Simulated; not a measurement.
FeCo and related structures: several calculations on one system

## 1. Relaxation

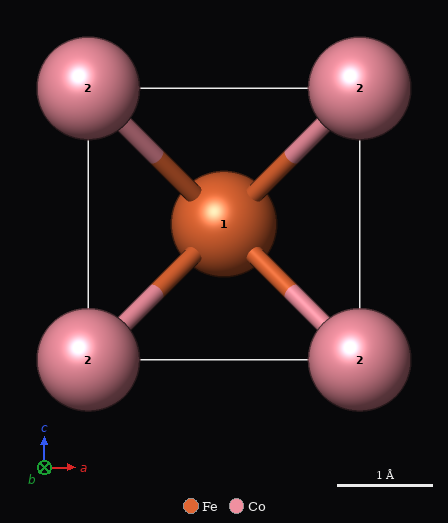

A crystal of FeCo (set up in Pm-3m) (coarse preliminary run), before the relaxation. The picture is a ball-and-stick view of the cell of the calculation, seen along the b axis.

All numbers below come from DFT PBEsol, scalar-relativistic, plane waves, PAW.

The input:
```yaml
crystal:
  lattice:
    - [2.857, 0.0, 0.0]
    - [0.0, 2.857, 0.0]
    - [0.0, 0.0, 2.857]
  atoms:
    - { symbol: Fe, position: [0.5, 0.5, 0.5], spin: 3.17 }
    - { symbol: Co, position: [0.0, 0.0, 0.0], spin: 2.08 }
basis:
  ecutwfc: 420
kpoints:
  mp_grid: { grid: [8, 8, 8] }
hamiltonian:
  xc: pbesol
scf:
  occupations: { method: gaussian, width: 0.1 }
output:
  forces: true
  stress: true
  eigenvalues: true
  populations: true
magnetization:
  spin_polarized: true
relax:
  adjacent_minimum: "off"
  f_tol: 0.05
  max_steps: 80
  cell: { stress_tol: 0.5 }
```

Run as
```bash
dft run input.yaml --threads 2 --pin off --max-ram 5120MiB --backend cpu --events-out ev --progress --plain --runs-dir out
```

> What does the optimiser find from here?

No atom moves by more than 0.005 Å relative to the cell. The drawn cell changes as follows: a = b = c 2.857 → 2.802 Å (−1.9 %); the volume changes by −5.6 %. Some distances before and after: Fe1–Co2 2.474 → 2.427 Å. The space group stays Pm-3m (No. 221). After 2 accepted moves (3 points after the start) the energy has fallen by 22.5 meV per atom. All forces vanish by symmetry, so only the cell relaxes. Pressure: −10.79 GPa at the start and 0.42 GPa at the end. At 1 point the geometry stayed and the basis and grid were re-selected for the new cell (energy shift of 0.5 meV per atom at most each time).

The end point in the same view:

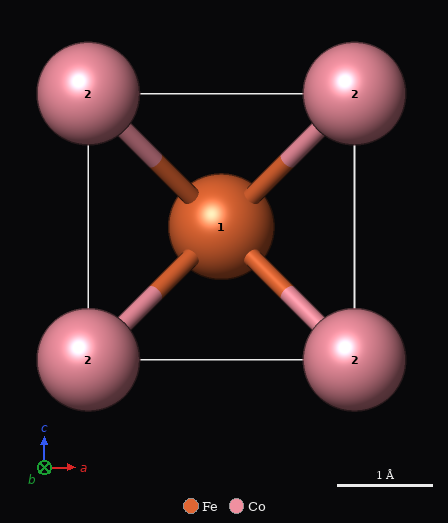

## 2. Relaxation

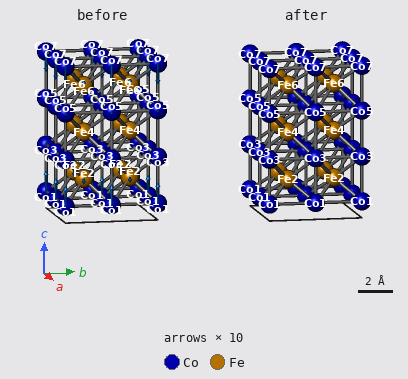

The structure of a slab of composition Fe3Co4 (cut from the Pm-3m phase) before (left) and after (right) a relaxation, at one scale. The blue arrows give the displacements, 10 times their true length.

The picture is a ball-and-stick view of the 2 × 2 repeat of the cell, outlined in the plane, without the vacuum, seen slightly off an axis.

Case: (1 0 0) slab, atoms relaxed. The slab is the (1 0 0) face of FeCo.

These are results of an electronic-structure code, DFT PBEsol, scalar-relativistic, plane waves, PAW, not measurements. Set-up: plane-wave cutoff 420 eV; k-point mesh 12 × 12 × 1; occupations gaussian; smearing width 0.1 eV; collinear spin; dipole correction; atoms relaxed in a fixed cell; force threshold 0.02 eV/Å; at most 60 steps.

### What changed between the two?

Over 3 accepted moves (4 points after the start) the energy falls by 0.181 eV per cell of the calculation. The largest force component goes from 1.1 to 0.015 eV/Å. 1 step only repeated the SCF at the same geometry. The largest moves, 0.12 Å, are those of Co1 and Co7. Co1 goes along the normal (+c). Largest moves by element: Co 0.12 Å, Fe 0.04 Å. The lattice vectors keep their values. Among the contacts that change: Co1–Co3 2.800 → 2.696 Å, Co1–Fe2 2.425 → 2.336 Å, Co3–Co5 2.800 → 2.761 Å, Co5–Fe6 2.425 → 2.458 Å.

## 3. A change

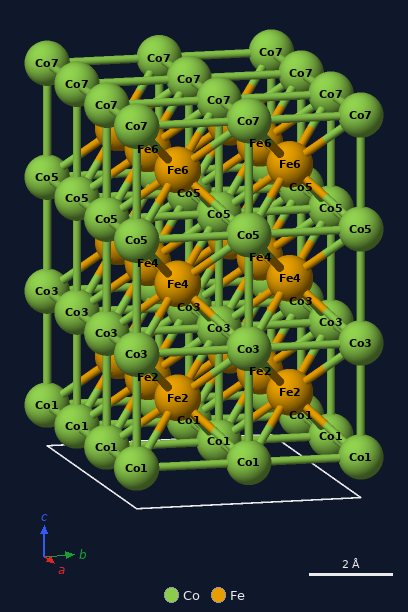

This is a (1 0 0) slab of FeCo as cut from the relaxed bulk. Style: ball-and-stick. Shown: the 3 × 2 repeat of the cell, outlined in the plane, without the vacuum, slightly off an axis.

Computed with an electronic-structure code, DFT PBEsol, scalar-relativistic, plane waves, PAW. Settings: plane-wave cutoff 420 eV; occupations gaussian; smearing width 0.1 eV; collinear spin. The k-mesh is chosen for each cell (12×12×12, 12×12×1).

Now this is done to it. The atoms of the slab are relaxed at the bulk's in-plane cell.

Question: What is the effect?

Answer: The slab isn't stoichiometric; relaxing it gains 0.188 J/m². The top spacing, between the Co and Fe planes, goes from 1.40 to 1.24 Å (−11.5 %), the bottom one (Co to Fe) from 1.40 to 1.24 Å (−11.5 %). The work function of the top face goes from 4.12 to 4.17 eV. The lattice vectors keep their values. The largest moves relative to the layer's centre, 0.12 Å, are those of Co1 and Co7. Co1 goes along the normal (+c). By element the largest moves are Co 0.12 Å, Fe 0.04 Å. Some distances before and after: Co–Co 2.800 → 2.696 to 2.800 Å, Co–Fe 2.425 → 2.336 to 2.458 Å.

Drawn alike, the variant:

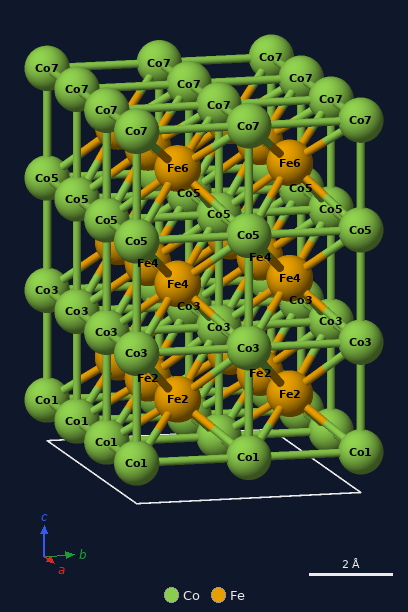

Wall time of the runs, where recorded: PBEsol cell relaxation (2 atoms), 3.7 s on 2 threads of AMD EPYC 9R45 (Zen 5); PBEsol single point (2 runs, 2 to 7 atoms), 3.2 to 43 s each on 2 threads of Intel Xeon 6975P-C (Granite Rapids); PBEsol relaxation (7 atoms), 1.8 min on 2 threads of Intel Xeon 6975P-C (Granite Rapids). The times give a sense of scale, and aren't a controlled comparison. The hosts were shared, and the program was a development build.
